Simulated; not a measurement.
System: Sn₉H₉C₃S₁₈N (slab).

```yaml
crystal:
  lattice:
    - [11.00922, 0.00000, 0.00000]
    - [-5.50461, 9.53427, 0.00000]
    - [0.00000, 0.00000, 25.16819]
  atoms:
    - { symbol: S, position: [0.11111, 0.22222, 0.31786] }
    - { symbol: S, position: [0.11111, 0.55556, 0.31786] }
    - { symbol: S, position: [0.11111, 0.88889, 0.31786] }
    - { symbol: S, position: [0.44444, 0.22222, 0.31786] }
    - { symbol: S, position: [0.44444, 0.55556, 0.31786] }
    - { symbol: S, position: [0.44444, 0.88889, 0.31786] }
    - { symbol: S, position: [0.77778, 0.22222, 0.31786] }
    - { symbol: S, position: [0.77778, 0.55556, 0.31786] }
    - { symbol: S, position: [0.77778, 0.88889, 0.31786] }
    - { symbol: Sn, position: [0.99996, 0.99995, 0.37674] }
    - { symbol: Sn, position: [0.00019, 0.33341, 0.37669] }
    - { symbol: Sn, position: [0.99999, 0.66683, 0.37672] }
    - { symbol: Sn, position: [0.33296, 0.99975, 0.37682] }
    - { symbol: Sn, position: [0.33331, 0.33322, 0.37666] }
    - { symbol: Sn, position: [0.33330, 0.66675, 0.37668] }
    - { symbol: Sn, position: [0.66648, 0.99985, 0.37669] }
    - { symbol: Sn, position: [0.66631, 0.33328, 0.37660] }
    - { symbol: Sn, position: [0.66672, 0.66670, 0.37669] }
    - { symbol: S, position: [0.22196, 0.11139, 0.43576] }
    - { symbol: S, position: [0.22245, 0.44449, 0.43565] }
    - { symbol: S, position: [0.22183, 0.77711, 0.43580] }
    - { symbol: S, position: [0.55471, 0.11092, 0.43565] }
    - { symbol: S, position: [0.55564, 0.44451, 0.43569] }
    - { symbol: S, position: [0.55562, 0.77792, 0.43572] }
    - { symbol: S, position: [0.88915, 0.11099, 0.43556] }
    - { symbol: S, position: [0.88853, 0.44481, 0.43563] }
    - { symbol: S, position: [0.88859, 0.77762, 0.43577] }
    - { symbol: C, position: [0.83485, 0.39893, 0.59663] }
    - { symbol: N, position: [0.86460, 0.28535, 0.59004] }
    - { symbol: C, position: [0.00264, 0.33200, 0.56788] }
    - { symbol: C, position: [0.75478, 0.16675, 0.56174] }
    - { symbol: H, position: [0.83047, 0.44600, 0.55813] }
    - { symbol: H, position: [0.91676, 0.48209, 0.62119] }
    - { symbol: H, position: [0.73336, 0.35967, 0.61666] }
    - { symbol: H, position: [0.01338, 0.37339, 0.52681] }
    - { symbol: H, position: [0.02314, 0.24416, 0.56652] }
    - { symbol: H, position: [0.08328, 0.41577, 0.59260] }
    - { symbol: H, position: [0.74486, 0.19264, 0.51971] }
    - { symbol: H, position: [0.77694, 0.07996, 0.56107] }
    - { symbol: H, position: [0.65317, 0.13093, 0.58125] }
```

These are results of an electronic-structure code, DFT PBE+D3(BJ), scalar-relativistic, plane waves, PAW, not measurements.

Q: What will maps of the valence pseudo-density and electron localisation function show?

A: C–H (1.10 Å): ρ is about 2 e/Å³ halfway; the ELF climbs to about 1 towards the hydrogen, as it does in any bond to H; an ordinary covalent bond to hydrogen.

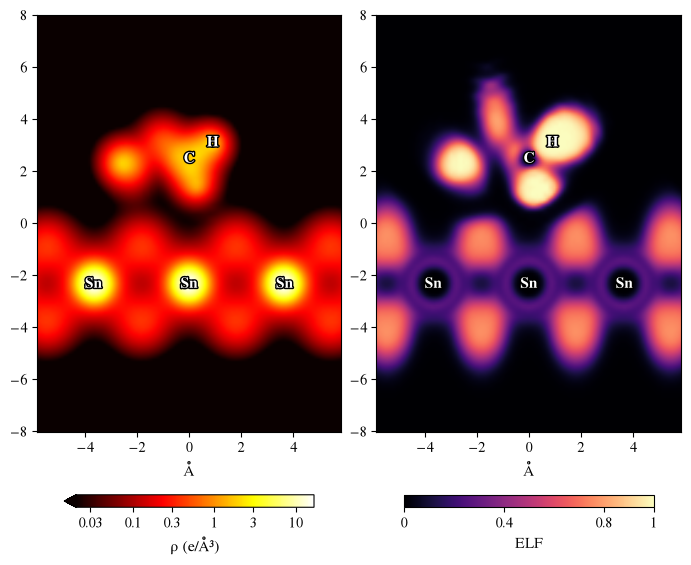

Computed valence pseudo-density and electron localisation function on the (11̄0) plane of the calculation cell, a cut from vacuum to vacuum, in this order. Atoms just off the plane (N, 0.8 Å away, C, 0.8 Å away and H, 0.3 Å away) can leave unmarked features too.

In a PAW calculation such maps are meaningful between the atoms, not at the nuclei.

Timing: the PBE+D3(BJ) relaxation behind this (40 atoms in its input) took 18 min of wall time on 4 threads of Intel Xeon 6975P-C (Granite Rapids), with a peak memory of 8.4 GiB. Launch command: `dft run input.yaml --threads 4 --pin off --max-ram 10240MiB --backend cpu --events-out ev --progress --plain --runs-dir out`. The host was shared, and the program was a development build.
